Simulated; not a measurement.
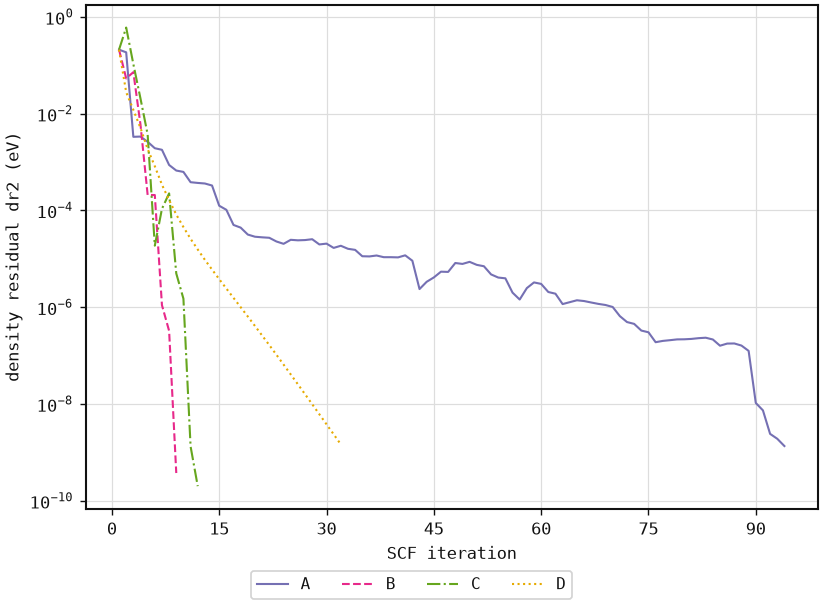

The same cell was run with different SCF settings; each curve is one run.
Fe (Im-3m, 1 atom in the cell); DFT, PBE, PAW, plane waves, scalar-relativistic; cutoff 420 eV, 12×12×12 k-mesh, Fermi–Dirac smearing of 0.1 eV, collinear spins.
Iteration limit: 100.

A: Anderson, beta 0.02, history 4, no preconditioner
B: MSR1 mixing, preconditioner kerker
C: Anderson, beta 0.8, backtracking line search
D: linear mixing, beta 0.4, Kerker

Which runs converged, and in how many iterations?

Answer. Run B converged in 9 iterations. Run C converged in 12 iterations. Run D converged in 32 iterations. Run A converged in 94 iterations.

Which setting needs the fewest iterations here?

Answer. Run B (MSR1 mixing, preconditioner kerker), with 9 against 12 for the next.

The converged runs agree in energy within 1 meV per atom.

Cost: 4 timed runs behind this took 0.95 to 4.6 s of wall time each, on 2 threads of Arm Neoverse V2. The hosts were shared, so the times are rough. The program was a development build.
